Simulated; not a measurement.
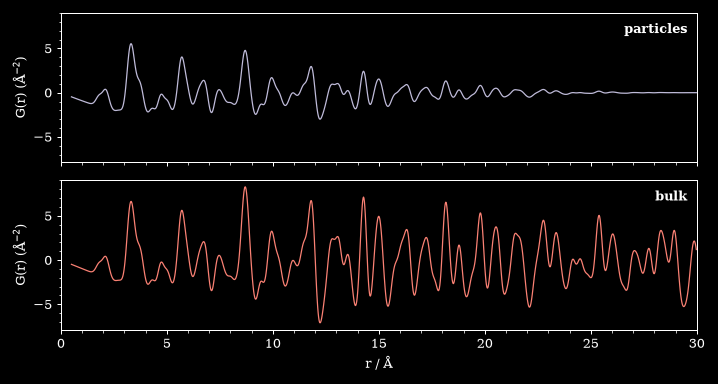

Simulated X-ray pair distribution function, G(r) = R(r)/r − 4πρ₀r, summed over the atomic distances of the structure with each pair weighted by the product of the atomic numbers (X-ray weights at Q = 0); every distance is a Gaussian of σ = 0.15 Å, for spherical particles of ScCuO2 with the bulk structure: the bulk G(r) is multiplied by the envelope of a sphere of diameter D, 1 − 3r/2D + r³/2D³, with no surface relaxation. The number density is 0.0766 atoms per Å³. Basis of the simulation: the input geometry of an electronic-structure calculation (not necessarily at equilibrium).

Question: Estimate the particle diameter.

Answer: About 30 Å (3.0 nm): the signal is half of the bulk amplitude at r ≈ 10.4 Å and vanishes at r = D, fading from view somewhat earlier.

Question: Roughly how many atoms does one particle hold?

Answer: About 1100 (number density 0.0766 Å⁻³ times πD³/6).

Timing: the run behind this (8 atoms in its input) took 22 s on 2 threads (processor not recorded). The program was a development build.
